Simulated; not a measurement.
**Run report: TiOs, geometry relaxation**

- system: TiOs (Pm-3m, 2 atoms in the cell)
- method: DFT r2SCAN, scalar-relativistic, plane waves, PAW, no spin polarisation

The structure derives from an entry of the Crystallography Open Database. Figures and captions count atoms from 1; the log counts them from 0 in places.

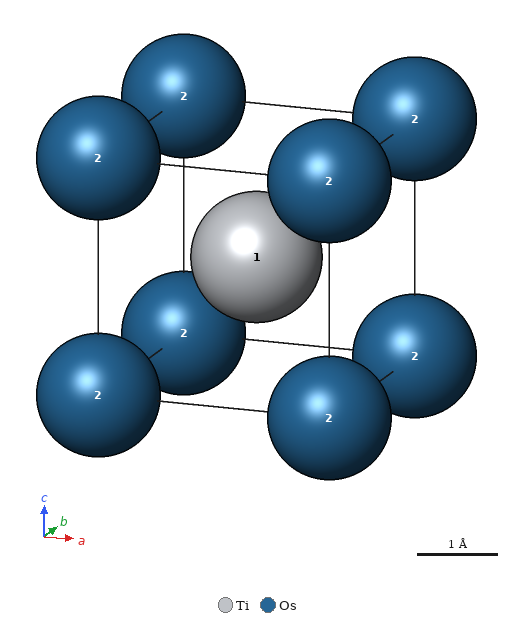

The structure as given in the input (spheres-only view of the cell of the calculation, seen slightly off an axis; atoms are numbered from 1 in the order of the input). An atom can appear more than once, as a periodic image.

Key numbers

```json
{"quantity": "outcome", "value": "converged"}
{"quantity": "space group (tolerance 0.01 Å)", "value": "Pm-3m (221)"}
{"quantity": "electrons treated", "value": "28"}
{"quantity": "free energy", "value": "−13903.6323 eV"}
{"quantity": "Fermi energy", "value": "20.193 eV"}
{"quantity": "gap on the k-point mesh", "value": "none (metallic)"}
{"quantity": "pressure", "value": "0.00 GPa"}
{"quantity": "final volume", "value": "29.24 Å³"}
{"quantity": "largest force (length of the vector) at the end", "value": "under 0.001 eV/Å"}
{"quantity": "final cell", "value": "a = 3.081 Å, b = 3.081 Å, c = 3.081 Å, α = 90.00°, β = 90.00°, γ = 90.00°"}
{"quantity": "hardware", "value": "1 thread of Arm Neoverse V1, 24 GiB of memory available, shared host"}
{"quantity": "wall time", "value": "35 s"}
{"quantity": "peak memory", "value": "0.44 GiB"}
```

Spin–orbit coupling is left out, which matters for Os.

The input
```yaml
crystal:
  lattice:
    - [3.08, 0.0, 0.0]
    - [0.0, 3.08, 0.0]
    - [0.0, 0.0, 3.08]
  atoms:
    - { symbol: Ti, position: [0.5, 0.5, 0.5] }
    - { symbol: Os, position: [0.0, 0.0, 0.0] }
basis:
  ecutwfc: 500
kpoints:
  mp_grid: { grid: [14, 14, 14] }
hamiltonian:
  xc: r2scan
scf:
  occupations: { method: gaussian, width: 0.1 }
output:
  forces: true
  stress: true
  eigenvalues: true
  write_density: true
  write_potential: true
  elf: true
  volumetric_format: npy
relax:
  adjacent_minimum: "off"
  f_tol: 0.005
  max_steps: 80
  cell: { stress_tol: 0.05 }
```

Launch command:
```bash
dft run input.yaml --threads 1 --pin off --max-ram 2560MiB --backend cpu --events-out ev --progress --plain --runs-dir out
```

Log
```
Engine: dft, aarch64-unknown-linux-gnu
Pseudopotentials: kind: paw
Pseudopotential: Ti, paw, valence charge 12, recommended cutoff 500 eV (meta_gga), Ti.paw
Pseudopotential: Os, paw, valence charge 16, recommended cutoff 500 eV (meta_gga), Os.paw
Functional definition: r2SCAN
  parameter k0 = 0.174
  parameter k1 = 0.065
  parameter a1 = 4.9479
  exchange = r2scan_x(k0 = k0, k1 = k1, a1 = a1)
  correlation = r2scan_c
Crystal: 2 atoms, lattice volume = 29.218 Å³
Basis set: ecut = 500 eV, 739 PW (Γ), exchange–correlation on 96×96×96 points (64 copies of the dense FFT grid, shifted against one another)
Bands: 18, of which v1, the nominal top of the filled ones, is band 14 counted from 1 (13 counted from 0)
Symmetry: 48 space group operations
Space group: Pm-3m (ITA 221), of the structure as read, at distance tolerance 3.1e-5 Å
k-points: 120 of 2744
Non-local potential: Ti, projectors of the file, l = 0: 3, l = 1: 2, l = 2: 3, l = 3: 1
Non-local potential: Os, projectors of the file, l = 0: 3, l = 1: 2, l = 2: 2, l = 3: 1
PAW form: soft (Blöchl's): semilocal exchange-correlation on the pseudo side does not see the compensation charge
PAW frozen core: Ti, regenerated for the run's functional (the file was generated under x = pbe(κ = 0.804, μ = 0.2195149727645171), c = pbe(β = 0.06672455060314922))
PAW frozen core: Os, regenerated for the run's functional (the file was generated under x = pbe(κ = 0.804, μ = 0.2195149727645171), c = pbe(β = 0.06672455060314922))
PAW one-centre angular grid: Ti, 590 points (default); XC on 160 Gauss nodes
PAW one-centre angular grid: Os, 590 points (default); XC on 160 Gauss nodes
Initial density: superposition of atomic densities (neutral atoms: chi_scale 0, normalization atom), corrected by the library's trained network
Initial wavefunctions: pseudopotential atomic-orbital guess
Functional: x = r2scan, c = r2scan; τ floored in thin density (d = 2e-4 eV/Å³)
SCF iter   1: F=—  HF=-13903.655604 eV  |F-HF|=—  |Δ(HF+E_count)|=         —  Δρ=3.45e-2  dr2=5.67e-1  dr2_τ=8.42e-2  ethr=1.77e-3  ⟨swp⟩=4.2  Hψ=8544  notcnv=0
preconditioner: auto → none  [metal: Δε(μ)=0.080 eV  Ē_g=5.476 eV  σ=0.100 eV  W_gap=0.39  n_scr=6 (ndim 8)  ℏωp=23.8 eV  f_vac=0.000  D(μ)=0.23/eV (n_scr^D=0)  sad-step TF]
SCF iter   2: F=—  HF=-13903.635844 eV  |F-HF|=—  |Δ(HF+E_count)|=   1.98e-2  Δρ=1.59e-2  dr2=1.01e-1  dr2_τ=5.37e-2  ethr=1.77e-3  ⟨swp⟩=2.0  Hψ=3595  notcnv=0  defer=3
SCF iter   3: F=—  HF=-13903.630990 eV  |F-HF|=—  |Δ(HF+E_count)|=   4.85e-3  Δρ=3.56e-3  dr2=1.02e-3  dr2_τ=2.25e-4  ethr=3.62e-4  ⟨swp⟩=2.0  Hψ=3042  notcnv=0  defer=3
SCF iter   4: F=—  HF=-13903.632684 eV  |F-HF|=—  |Δ(HF+E_count)|=   1.69e-3  Δρ=2.31e-3  dr2=2.96e-3  dr2_τ=2.60e-4  ethr=3.63e-6  ⟨swp⟩=2.0  Hψ=3619  notcnv=0  defer=3
SCF iter   5: F=—  HF=-13903.632324 eV  |F-HF|=—  |Δ(HF+E_count)|=   3.59e-4  Δρ=3.11e-4  dr2=5.08e-5  dr2_τ=1.96e-6  ethr=3.63e-6  ⟨swp⟩=2.0  Hψ=2678  notcnv=0  defer=3
SCF iter   6: F=—  HF=-13903.632319 eV  |F-HF|=—  |Δ(HF+E_count)|=   5.66e-6  Δρ=2.32e-4  dr2=2.78e-5  dr2_τ=1.55e-6  ethr=1.82e-7  ⟨swp⟩=2.0  Hψ=2725  notcnv=0  defer=3
SCF iter   7: F=—  HF=-13903.632316 eV  |F-HF|=—  |Δ(HF+E_count)|=   2.65e-6  Δρ=9.34e-5  dr2=4.45e-6  dr2_τ=1.56e-8  ethr=9.94e-8  ⟨swp⟩=1.3  Hψ=2200  notcnv=0  defer=3
SCF iter   8: F=—  HF=-13903.632316 eV  |F-HF|=—  |Δ(HF+E_count)|=   4.74e-7  Δρ=1.67e-5  dr2=1.50e-7  dr2_τ=3.37e-10  ethr=1.59e-8  ⟨swp⟩=1.9  Hψ=2316  notcnv=0  defer=3
SCF iter   9: F=-13903.632316 eV  HF=-13903.632316 eV  |F-HF|=1.72e-9  |Δ(HF+E_count)|=   1.36e-8  Δρ=1.89e-6  dr2=2.01e-9  dr2_τ=1.25e-11  ethr=3.57e-10  ⟨swp⟩=6.6  Hψ=10282  notcnv=0
SCF 1 converged in 9 iterations: F = -13903.632316 eV  dr2 = 2.01e-9
  greatest PAW one-centre occupation: 1.000 electrons in one spin orbital (limit 2), on the Ti atom at site 0 (counted from 0), in its partial waves of l = 1
relax step   1: F+E_penalty+E_count = -13903.63231557 eV  Δ(F+E_penalty+E_count) = +0.000e0 eV  max|allowed force component| = 7.165e-30 eV/Å  Δτ_max = 0.0000 Å  P = +0.237 GPa  Ω = 29.218 Å³  (9 SCF iters, dr2 threshold 1.00e-7 eV, accepted)
Crystal: 2 atoms, lattice volume = 29.278 Å³
Initial density: handed on by an earlier stage of this run
Initial wavefunctions: those handed on with the density
iter 1 solved again at ethr=1.11e-7 eV; its pass at ethr=3.10e-3 eV (dr2=3.10e-5 eV) is discarded
SCF iter   1: F=—  HF=-13903.632102 eV  |F-HF|=—  |Δ(HF+E_count)|=         —  Δρ=2.49e-4  dr2=3.04e-5  dr2_τ=1.47e-4  ethr=1.11e-7  ⟨swp⟩=2.2  Hψ=11834  notcnv=0
preconditioner: auto → none  [insulator: Δε(μ)=0.150 eV  Ē_g=5.252 eV  σ=0.100 eV  W_gap=0.62  n_scr=6 (ndim 8)  ℏωp=23.8 eV  f_vac=0.000  D(μ)=0.32/eV (n_scr^D=0)  ε∞_Penn≈21.5]
SCF iter   2: F=—  HF=-13903.632293 eV  |F-HF|=—  |Δ(HF+E_count)|=   1.91e-4  Δρ=6.56e-4  dr2=2.26e-4  dr2_τ=2.32e-5  ethr=1.08e-7  ⟨swp⟩=2.0  Hψ=3720  notcnv=0  recentre
SCF iter   3: F=—  HF=-13903.632265 eV  |F-HF|=—  |Δ(HF+E_count)|=   2.76e-5  Δρ=5.35e-5  dr2=2.63e-7  dr2_τ=8.66e-8  ethr=1.08e-7  ⟨swp⟩=2.0  Hψ=2889  notcnv=0
SCF iter   4: F=-13903.632266 eV  HF=-13903.632266 eV  |F-HF|=1.28e-7  |Δ(HF+E_count)|=   5.18e-7  Δρ=2.90e-5  dr2=1.10e-7  dr2_τ=3.59e-8  ethr=5.03e-10  ⟨swp⟩=8.1  Hψ=13191  notcnv=0
SCF 2 converged in 4 iterations: F = -13903.632266 eV  dr2 = 1.10e-7
relax step   2: F+E_penalty+E_count = -13903.63226613 eV  Δ(F+E_penalty+E_count) = +4.944e-5 eV  max|allowed force component| = 7.231e-30 eV/Å  Δτ_max = 0.0000 Å  P = -0.306 GPa  Ω = 29.278 Å³  energy of the carried Pulay correction = -3.663e-5 eV  (4 SCF iters, dr2 threshold 1.41e-7 eV, rejected (line search))
Crystal: 2 atoms, lattice volume = 29.244 Å³
iter 1 solved again at ethr=2.98e-8 eV; its pass at ethr=3.10e-3 eV (dr2=8.34e-6 eV) is discarded
SCF iter   1: F=—  HF=-13903.632279 eV  |F-HF|=—  |Δ(HF+E_count)|=         —  Δρ=1.26e-4  dr2=8.10e-6  dr2_τ=4.63e-5  ethr=2.98e-8  ⟨swp⟩=2.1  Hψ=11818  notcnv=0
preconditioner: auto → none  [insulator: Δε(μ)=0.149 eV  Ē_g=5.259 eV  σ=0.100 eV  W_gap=0.61  n_scr=6 (ndim 8)  ℏωp=23.8 eV  f_vac=0.000  D(μ)=0.32/eV (n_scr^D=0)  ε∞_Penn≈21.5]
SCF iter   2: F=—  HF=-13903.632340 eV  |F-HF|=—  |Δ(HF+E_count)|=   6.08e-5  Δρ=3.43e-4  dr2=6.16e-5  dr2_τ=6.26e-6  ethr=2.89e-8  ⟨swp⟩=2.0  Hψ=3758  notcnv=0  recentre
SCF iter   3: F=—  HF=-13903.632325 eV  |F-HF|=—  |Δ(HF+E_count)|=   1.46e-5  Δρ=1.34e-5  dr2=1.50e-8  dr2_τ=9.98e-9  ethr=2.89e-8  ⟨swp⟩=2.0  Hψ=2889  notcnv=0
SCF iter   4: F=—  HF=-13903.632319 eV  |F-HF|=—  |Δ(HF+E_count)|=   6.30e-6  Δρ=9.73e-6  dr2=8.45e-9  dr2_τ=2.92e-9  ethr=5.34e-11  ⟨swp⟩=2.8  Hψ=3780  notcnv=0
SCF iter   5: F=—  HF=-13903.632319 eV  |F-HF|=—  |Δ(HF+E_count)|=   2.03e-8  Δρ=1.44e-6  dr2=3.49e-10  dr2_τ=1.25e-10  ethr=3.02e-11  ⟨swp⟩=2.1  Hψ=3401  notcnv=0
SCF iter   6: F=—  HF=-13903.632319 eV  |F-HF|=—  |Δ(HF+E_count)|=  1.53e-10  Δρ=6.40e-7  dr2=8.65e-11  dr2_τ=3.01e-11  ethr=1.25e-12  ⟨swp⟩=2.0  Hψ=3455  notcnv=0
SCF iter   7: F=-13903.632319 eV  HF=-13903.632319 eV  |F-HF|=1.82e-12  |Δ(HF+E_count)|=  3.09e-11  Δρ=3.06e-7  dr2=1.67e-11  dr2_τ=2.73e-12  ethr=1.00e-12  ⟨swp⟩=4.0  Hψ=8834  notcnv=0
SCF 3 converged in 7 iterations: F = -13903.632319 eV  dr2 = 1.67e-11
relax step   3: F+E_penalty+E_count = -13903.63231905 eV  Δ(F+E_penalty+E_count) = -3.483e-6 eV  max|allowed force component| = 1.210e-29 eV/Å  Δτ_max = 0.0000 Å  P = +0.000 GPa  Ω = 29.244 Å³  energy of the carried Pulay correction = -1.598e-5 eV  (7 SCF iters, accepted)
Initial wavefunctions: pseudopotential atomic-orbital guess (no wavefunctions were taken with the density)
iter 1 solved again at ethr=9.62e-10 eV; its pass at ethr=3.10e-3 eV (dr2=2.69e-7 eV) is discarded
SCF iter   1: F=—  HF=-13903.632333 eV  |F-HF|=—  |Δ(HF+E_count)|=         —  Δρ=2.19e-6  dr2=1.81e-10  dr2_τ=2.30e-9  ethr=9.62e-10  ⟨swp⟩=3.8  Hψ=15998  notcnv=0
preconditioner: auto → none  [insulator: Δε(μ)=0.149 eV  Ē_g=5.258 eV  σ=0.100 eV  W_gap=0.61  n_scr=6 (ndim 8)  ℏωp=23.8 eV  f_vac=0.000  D(μ)=0.32/eV (n_scr^D=0)  ε∞_Penn≈21.5]
SCF iter   2: F=—  HF=-13903.632333 eV  |F-HF|=—  |Δ(HF+E_count)|=   3.45e-8  Δρ=1.12e-6  dr2=7.25e-11  dr2_τ=6.00e-11  ethr=1.00e-12  ⟨swp⟩=2.8  Hψ=3985  notcnv=0
SCF iter   3: F=—  HF=-13903.632333 eV  |F-HF|=—  |Δ(HF+E_count)|=  1.02e-10  Δρ=9.50e-7  dr2=4.09e-10  dr2_τ=4.14e-11  ethr=1.00e-12  ⟨swp⟩=2.0  Hψ=2713  notcnv=0  recentre
SCF iter   4: F=-13903.632333 eV  HF=-13903.632333 eV  |F-HF|=1.09e-11  |Δ(HF+E_count)|=  3.64e-11  Δρ=2.13e-7  dr2=1.58e-11  dr2_τ=1.46e-12  ethr=1.00e-12  ⟨swp⟩=4.0  Hψ=8982  notcnv=0
SCF 4 converged in 4 iterations: F = -13903.632333 eV  dr2 = 1.58e-11
relax step   4: F+E_penalty+E_count = -13903.63233278 eV  Δ(F+E_penalty+E_count) = -1.373e-5 eV  max|allowed force component| = 1.315e-30 eV/Å  Δτ_max = 0.0000 Å  P = +0.001 GPa  Ω = 29.244 Å³  stress off target by 7.53e-4 GPa  SCF on the basis re-selected at this cell (its energy is not comparable with the rows above)  (4 SCF iters)
```

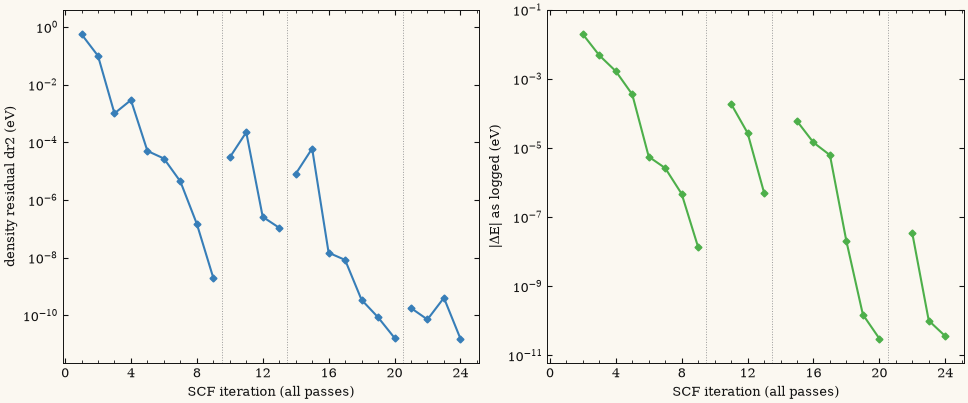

Convergence of the self-consistent field: density residual dr2 and size of the energy change against the SCF iteration. The dotted lines part the SCF passes of the relaxation: geometry steps, rejected trials and re-solves on a re-selected basis. The passes take 9, 4, 7 and 4 iterations.

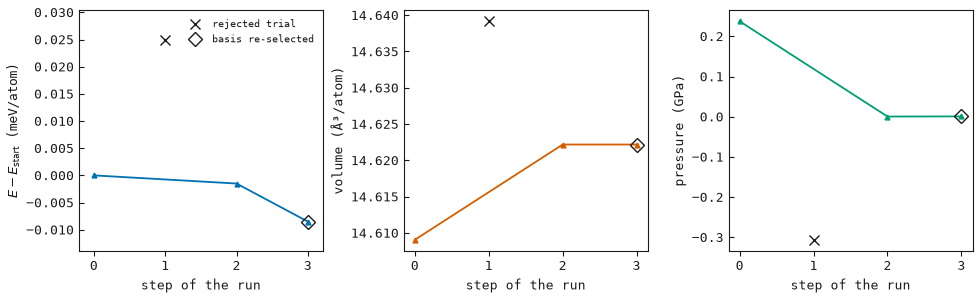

Progress of the relaxation, step by step (the first geometry is step 0 here and step 1 in the log). The atoms keep their places relative to the cell (all moves are under 0.005 Å). The volume changes by +0.1 %, with a = b = c 3.080 → 3.081 Å (0.0 %). The space group stays Pm-3m (No. 221). Over 2 geometry steps the energy falls by next to nothing (0.0 meV per atom). All forces vanish by symmetry, so only the cell relaxes. Pressure: 0.24 GPa at the start and 0.00 GPa at the end. The line search rejected the trial step at point 1 (counted from 0) and went back. A last SCF at the same geometry on a re-selected plane-wave basis shifts the energy by next to nothing (0.0 meV per atom).

```
basis re-selected at this cell: Δ(F+E_penalty+E_count) = -1.373e-5 eV, ΔP = +0.000 GPa vs the last step (what re-selecting the basis moved, of the pressure what is left beyond the Pulay correction that the steps carried, after the strain that the cell walked since its last selection, with what the two solves' SCF thresholds leave and, on support functions, any second-order correction that the steps lacked; it is no measure of the basis error at this ecutwfc). This SCF's stress stands 7.53e-4 GPa from its target on what of the cell is left free (relax.cell.stress_tol is 5.00e-2 GPa) and its largest allowed force component is 1.31e-30 eV/Å (relax.f_tol is 5.00e-3 eV/Å): within both
SCF converged after 4 iterations
Free energy (F): -13903.632333 eV
Harris-Foulkes:  -13903.632333 eV  (|F-HF|=1.09e-11)
Internal energy: -13903.630710 eV  (E = F + TS)
E sigma→0 (E₀):  -13903.631521 eV
Entropy (-TS):   -0.001623 eV (-0.812 meV/atom)
Fermi energy:    20.193242 eV
--- Per-component energies (eV) ---
  E_band       = -255.481496
  E_kinetic    = 837.388735
  E_local      = -1580.331331  (includes V_loc(G=0)·N_el)
  E_nonlocal   = 3.776244
  E_hartree    = 650.400865
  E_xc         = -347.334963
  E_vxc        = -449.051890  (∫ρ·V_xc dr)
  E_paw        = -10095.059307  (= ΣΔE_a)
  E_vpaw       = -395.670282  (= ΣTr[D̂ρ^β])
  E_aug_tail   = -0.000097  (compensation charges beyond the density's cutoff)
  E_vtau       = 27.605385  (kinetic-family band-sum trace: ∫τ·v_τ [+ j·A + Jᵃ·Aᵃ] dr)
  E_ewald      = -3371.832387
  E_core_change = -0.638470  (= ΣΔE_core)
  E_smearing   = -0.001623  (= −TS)
  E_closure    = 0.000000  (closes the sum)
  Σ components = -13903.632333   (vs F -13903.632333, Δ=0.00e0)
--- Forces (eV/Å), atoms counted from 1 ---
  atom   1  Ti     0.00000000     0.00000000    -0.00000000
  atom   2  Os    -0.00000000     0.00000000    -0.00000000
  max |Σ_I F_I| component: 3.68e-30 eV/Å
--- Stress (GPa, compression-positive) ---
        0.000753       0.000000       0.000000
        0.000000       0.000753       0.000000
        0.000000       0.000000       0.000753
  P = ⅓ Tr σ = 0.0008 GPa (0.008 kbar)
--- Band table (eV; the first three rows and the last of 120) ---
  k-point 0: bands = ["-67.6584", "-39.1883", "-26.4158", "-26.4158", "-26.4158", "-14.2617", "-14.2617", "-14.2617", "11.2321", "14.7930", "14.7930", "18.8061", "18.8061", "18.8061", "22.3270", "22.3270", "24.0228", "24.0228"]
  k-point 1: bands = ["-67.6580", "-39.1875", "-26.4234", "-26.4148", "-26.4148", "-14.2748", "-14.2618", "-14.2618", "11.3494", "14.8489", "14.8798", "18.7818", "18.7818", "18.8480", "22.2072", "22.3680", "23.7671", "23.7671"]
  k-point 2: bands = ["-67.6571", "-39.1851", "-26.4447", "-26.4120", "-26.4120", "-14.3116", "-14.2623", "-14.2623", "11.6910", "15.0142", "15.1282", "18.7164", "18.7164", "18.9712", "21.8663", "22.4821", "23.1695", "23.1695"]
  k-point 119: bands = ["-67.6389", "-39.1230", "-26.5462", "-26.5462", "-26.5462", "-14.4684", "-14.4684", "-14.4684", "16.2672", "16.2672", "16.2672", "18.5900", "18.5900", "18.5900", "21.7965", "21.7965", "23.4901", "23.4901"]
--- Relaxed structure (3 steps of the walk, 2 accepted, 1 SCFs on fresh bases) ---
  F+E_penalty+E_count = -13903.63233278 eV   max|allowed force component| = 1.315e-30 eV/Å   (the final SCF, on the basis selected at the relaxed cell)
  cell:  # Å, volume = 29.2444 Å³
    - [3.0809222869912043, -6.419766481290786e-35, 0.0]
    - [-6.419766481290786e-35, 3.0809222869912043, 0.0]
    - [0.0, 0.0, 3.0809222869912043]
  atoms:
    - { symbol: Ti, position: [0.5, 0.5, 0.5] }
    - { symbol: Os, position: [-1.1848099840408692e-48, -1.097267895630984e-98, -5.924049920204346e-49] }
```

Trajectory as extended XYZ (Å, eV, eV/Å), 4 frames, from step=1 to step=4
```
2
Lattice="3.0800 0.0000 0.0000 0.0000 3.0800 0.0000 0.0000 0.0000 3.0800" Properties=species:S:1:pos:R:3:forces:R:3 step=1 energy=-13903.63232 pressure_GPa=0.24
Ti    1.5400    1.5400    1.5400    0.0000   0.0000   0.0000
Os    0.0000    0.0000    0.0000    0.0000   0.0000   0.0000
2
Lattice="3.0821 0.0000 0.0000 0.0000 3.0821 0.0000 0.0000 0.0000 3.0821" Properties=species:S:1:pos:R:3:forces:R:3 step=2 energy=-13903.63227 pressure_GPa=-0.31 accepted=F
Ti    1.5411    1.5411    1.5411    0.0000   0.0000   0.0000
Os    0.0000    0.0000    0.0000    0.0000   0.0000   0.0000
2
Lattice="3.0809 0.0000 0.0000 0.0000 3.0809 0.0000 0.0000 0.0000 3.0809" Properties=species:S:1:pos:R:3:forces:R:3 step=3 energy=-13903.63232 pressure_GPa=0.00
Ti    1.5405    1.5405    1.5405    0.0000   0.0000   0.0000
Os    0.0000    0.0000    0.0000    0.0000   0.0000   0.0000
2
Lattice="3.0809 0.0000 0.0000 0.0000 3.0809 0.0000 0.0000 0.0000 3.0809" Properties=species:S:1:pos:R:3:forces:R:3 step=4 energy=-13903.63233 pressure_GPa=0.00
Ti    1.5405    1.5405    1.5405    0.0000   0.0000   0.0000
Os    0.0000    0.0000    0.0000    0.0000   0.0000   0.0000
```

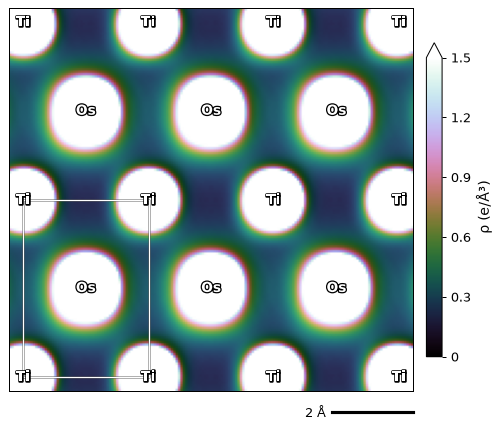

Valence charge density (pseudo) on the (11̄0) plane of the conventional cell. Ti–Os (2.67 Å): the density is about 0.38 e/Å³ at the midpoint, with its minimum of 0.34 e/Å³ about 1.2 Å from Ti. Away from the nuclei the density in this plane falls to 0.19 e/Å³ at its lowest. The fields are those of the smooth PAW valence density.
